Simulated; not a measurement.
MgCl2, space group R-3m:H (No. 166), a = 3.567 Å, b = 3.567 Å, c = 17.104 Å, α = 90.00°, β = 90.00°, γ = 120.00°

| site | Wyckoff | x | y | z |
| --- | --- | --- | --- | --- |
| Mg | 3a | 0.0000 | 0.0000 | 0.0000 |
| Cl | 6c | 0.3333 | 0.6667 | 0.9205 |

Origin: coordinates from a relaxation with the program, DFT LDA, scalar-relativistic, plane waves, PAW.

Question: Describe the coordination of Mg.

Answer: MgCl6: a slightly distorted octahedron (coordination number 6, S = 0.10; next best trigonal prism, S = 16.5). Bonds: 6 × Mg–Cl 2.47 Å. The next neighbour, not counted, lies at 3.57 Å.

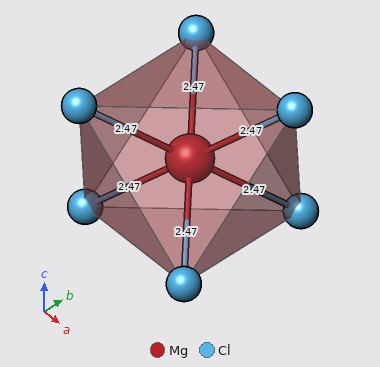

The polyhedron about Mg. Continuous shape measures are computed against ideal polyhedra (0 is ideal; above about 3 the distortion is strong).

The LDA cell relaxation behind this (3 atoms in its input) took 16 s of wall time on one thread (processor not recorded). The program was a development build.
